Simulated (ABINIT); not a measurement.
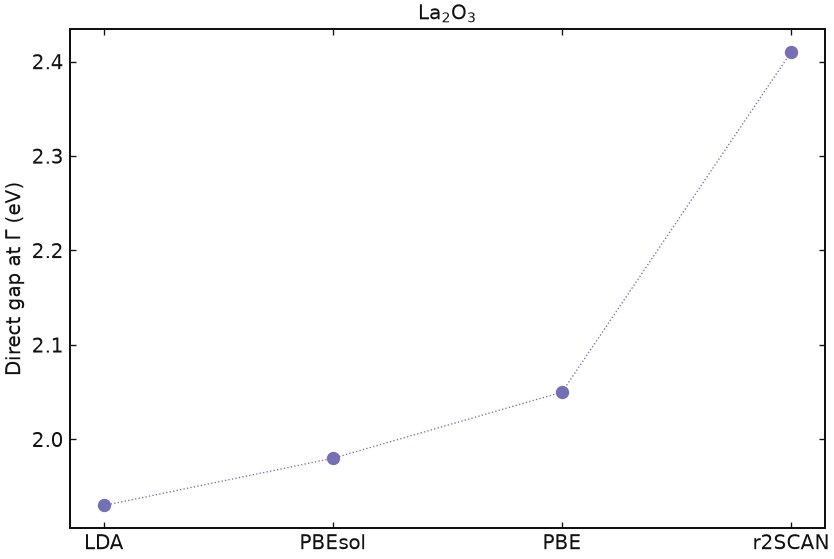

Direct gap at Γ, by several methods on one cell of La2O3, space group P321 (No. 150), 5 atoms in the cell; a = 6.370 Å, c = 3.290 Å (hexagonal axes). All runs are without spin-orbit coupling and carry no moments. The smallest gap is indirect or lies off these points.

> How do the methods rank at Γ?

From low to high: LDA 1.93, PBEsol 1.98, PBE 2.05, r2SCAN 2.41 eV. Too close to rank are LDA against PBEsol (different potentials).

| method | program | Γ (eV) |
| --- | --- | --- |
| LDA | ABINIT | 1.93 |
| PBEsol | ABINIT | 1.98 |
| PBE | ABINIT | 2.05 |
| r2SCAN | ABINIT | 2.41 |

Settings. LDA: JTH PAW LDA v2.0, 5×5×8 k mesh, 626 eV cutoff, Fermi-Dirac smearing of 0.05 eV (ABINIT 10.8.3 (patched build)). PBEsol: JTH PAW PBE v2.0, 5×5×8 k mesh, 626 eV cutoff, Fermi-Dirac smearing of 0.05 eV (ABINIT 10.8.3 (patched build)). PBE: JTH PAW PBE v2.0, 5×5×8 k mesh, 626 eV cutoff, Fermi-Dirac smearing of 0.05 eV (ABINIT 10.8.3 (patched build)). r2SCAN: JTH PAW PBE v2.0, 4×4×7 k mesh, 762 eV cutoff, Fermi-Dirac smearing of 0.05 eV (ABINIT).

Spin-orbit coupling is left out, which matters for La. Semilocal functionals put the empty 4f levels of La too low. LDA, GGA and most meta-GGA functionals understate gaps. The usual form of La2O3 is the A type (P-3m1). PBEsol and r2SCAN: the PAW data sets were made with another functional. Over all k points computed the smallest gap is 1.49 eV in LDA, 1.55 eV in PBEsol, 1.61 eV in PBE (mesh alone) and 1.94 eV in r2SCAN, and a mesh with an odd division can miss a smaller one.

Wall-clock times with 5 atoms in the input: PBE single point, 4.2 min; PBEsol band structure, 10 min; LDA band structure, 11 min; r2SCAN band structure, 31 min. They ran on one thread of various Arm Neoverse and Intel Xeon processors. Launch command: `abinit run.abi > log 2>&1`. The times give a sense of scale, and aren't a controlled comparison. The hosts were shared with other jobs.
